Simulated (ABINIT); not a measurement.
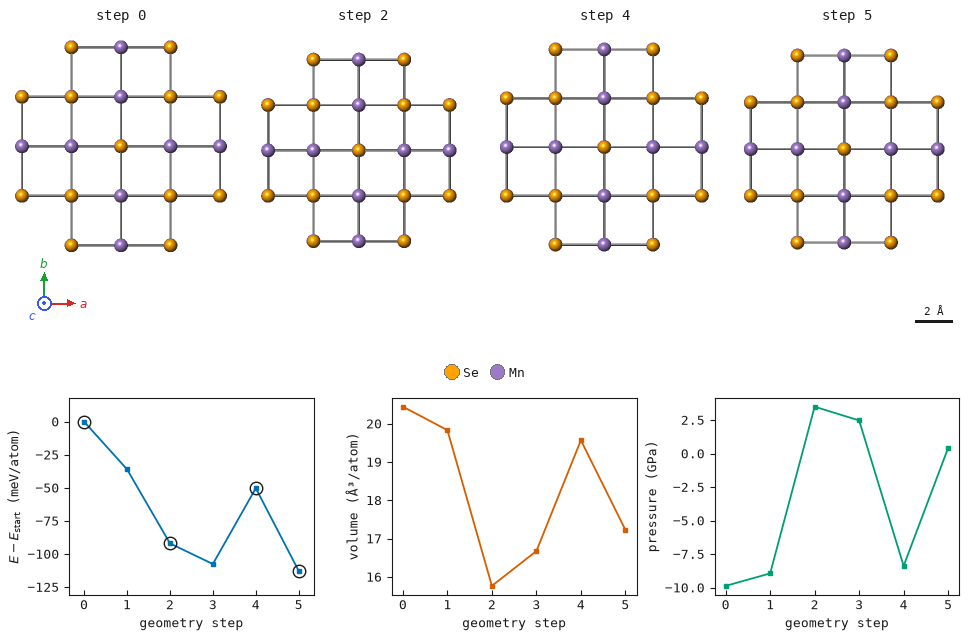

Frames of a relaxation of a crystal of MnSe (set up in Fm-3m), marked on the history of the run. The picture is a ball-and-stick view of the conventional cell (4 times the calculation's cell), seen along the c axis. Lengths and directions refer to the drawn axes.

The run lets cell and atoms move.

Computed with Kohn-Sham DFT of a periodic cell, LDA, PseudoDojo NC SR LDA v0.4.1 standard in ABINIT.

Input
```
# Pseudopotentials
pp_dirpath "./"
pseudos "Se.upf, Mn.upf"

# Structure
acell 3*1.0
rprim
     0.0000000000     5.1670623618     5.1670623618
     5.1670623618     0.0000000000     5.1670623618
     5.1670623618     5.1670623618     0.0000000000
ntypat 2
znucl 34 25
natom 2
typat 1 2
chkprim 0
chksymtnons 0
tolsym 1.0e-6
xred
            1/2            1/2            1/2
            0.0            0.0            0.0

# Plane-wave basis
ecut 48.0
ecutsm 0.5

# k points
kptopt 1
ngkpt 6 6 6
nshiftk 1
shiftk 0.0 0.0 0.0

# Exchange and correlation
ixc 7

# Bands and occupations
nband 21
occopt 3
tsmear 0.00183747

# Spin
nsppol 2
spinat
     0.0000000000     0.0000000000     0.0000000000
     0.0000000000     0.0000000000     4.0000000000

# SCF cycle
nstep 80
tolvrs 1.0e-12

# Output
iomode 3
prteig 0
prtebands 0
prtwf 0
prtden 0

# Relaxation
ionmov 2
optcell 2
ntime 50
tolmxf 2.0e-5
dilatmx 1.08
```

Launched with:
```bash
abinit run.abi > log 2>&1
```

Question: What happens along the run?

Answer: The run was cut off at its time limit before it had confirmed the relaxation, so the last structure need not be the relaxed one. The energy falls by 113 meV per atom in 5 geometry steps. All forces vanish by symmetry, so only the cell relaxes. Pressure: −9.87 GPa at the start and 0.42 GPa at the end. The atoms keep their places relative to the cell (all moves are under 0.005 Å). The volume changes by −15.7 %, with a = b = c 5.469 → 5.166 Å (−5.5 %). Some distances before and after: Mn–Se 2.734 → 2.583 Å. The space group stays Fm-3m (No. 225). From step 0 to 2: volume −22.9 %, energy −92.0 meV per atom. From step 2 to 4: volume +24.1 %, energy +41.7 meV per atom. From step 4 to 5: volume −11.9 %, energy −62.5 meV per atom.

```
step  E − E(0), meV/atom  pressure, GPa  volume, Å³/atom
   0                0.00          -9.87           20.443
   1              -35.96          -8.94           19.832
   2              -91.98           3.49           15.766
   3             -107.58           2.47           16.674
   4              -50.30          -8.38           19.567
   5             -112.82           0.42           17.230
```

Limits of the set-up: only the magnetic order of this start and cell was tried (total moment 4.3 μB per cell).

Run time: the LDA cell relaxation behind this (2 atoms in its input) was stopped at its time limit after 25 min of wall time on one thread of Arm Neoverse V1. The host was shared with other jobs.
